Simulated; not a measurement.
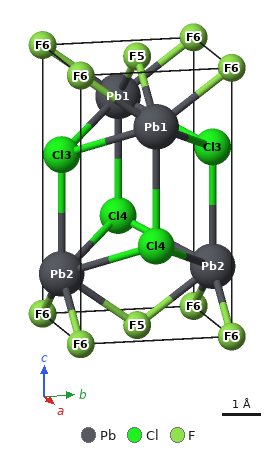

This is the input geometry for a relaxation of solid PbClF (set up in P4/nmm). Style: ball-and-stick. Shown: the cell of the calculation, slightly off an axis.

All numbers below come from DFT PBE, scalar-relativistic, plane waves, PAW.

Input
```yaml
crystal:
  lattice:
    - [4.10916805, 0.0, 0.0]
    - [0.0, 4.10916805, 0.0]
    - [0.0, 0.0, 7.23904371]
  atoms:
    - { symbol: Pb, position: [0.0, 0.5, 0.79490507] }
    - { symbol: Pb, position: [0.5, 0.0, 0.20509492] }
    - { symbol: Cl, position: [0.5, 0.0, 0.64891446] }
    - { symbol: Cl, position: [0.0, 0.5, 0.35108557] }
    - { symbol: F, position: [0.5, 0.5, 0.0] }
    - { symbol: F, position: [0.0, 0.0, 0.0] }
basis:
  ecutwfc: 420
kpoints:
  mp_grid: { grid: [6, 6, 4] }
hamiltonian:
  xc: pbe
scf:
  occupations: { method: gaussian, width: 0.02 }
output:
  forces: true
  stress: true
  eigenvalues: true
relax:
  adjacent_minimum: "off"
  f_tol: 0.01
  max_steps: 80
  cell: { stress_tol: 0.05 }
```

Launched with:
```bash
dft run input.yaml --threads 1 --pin off --max-ram 2048MiB --backend cpu --events-out ev --progress --plain --runs-dir out
```

**What does the optimiser find from here?**

The atoms keep their places relative to the cell (all moves are under 0.005 Å). The volume changes by +3.8 %, with a = b 4.109 → 4.146 Å (+0.9 %), c 7.239 → 7.380 Å (+1.9 %). Near-neighbour distances that change, for instance: Pb1–Cl4 3.213 → 3.272 Å, Pb1–Cl3 3.092 → 3.125 Å, Pb1–F5 2.535 → 2.567 Å. The space group stays P4/nmm (No. 129). The energy falls by 5.3 meV per atom in 5 accepted moves (7 points after the start). Largest force component: 0.18 eV/Å at the start, 0.0022 eV/Å at the end. Pressure: 2.23 GPa at the start and 0.02 GPa at the end. The SCF was repeated twice at an unchanged geometry on a basis and grid sized afresh for the cell, which shifted the energy by 1.1 meV per atom at most. The run took 81 s on 1 thread of Intel(R) Xeon(R) Platinum 8375C CPU @ 2.90GHz (Ice Lake) (shared host), peak memory 0.47 GiB.

History of the run:

| step | E − E(0), meV/atom | largest force component, eV/Å | pressure, GPa | volume, Å³/atom | note |
| --- | --- | --- | --- | --- | --- |
| 0 | 0.00 | 0.1760 | 2.23 | 20.372 |  |
| 1 | -1.63 | 0.2106 | -1.18 | 21.460 |  |
| 2 | -4.07 | 0.0174 | -0.08 | 21.116 |  |
| 3 | -4.16 | 0.0103 | 0.03 | 21.073 |  |
| 4 | -4.15 | 0.0029 | 0.01 | 21.091 |  |
| 5 | -5.30 | 0.0031 | 0.12 | 21.091 | same geometry, new basis |
| 6 | -5.26 | 0.0021 | 0.01 | 21.145 |  |
| 7 | -5.33 | 0.0022 | 0.02 | 21.145 | same geometry, new basis |

The end point in the same view:

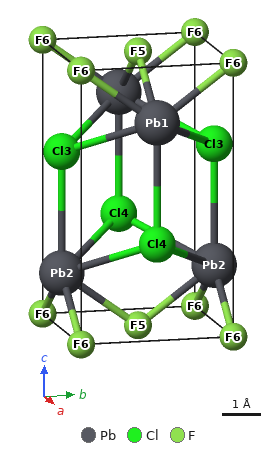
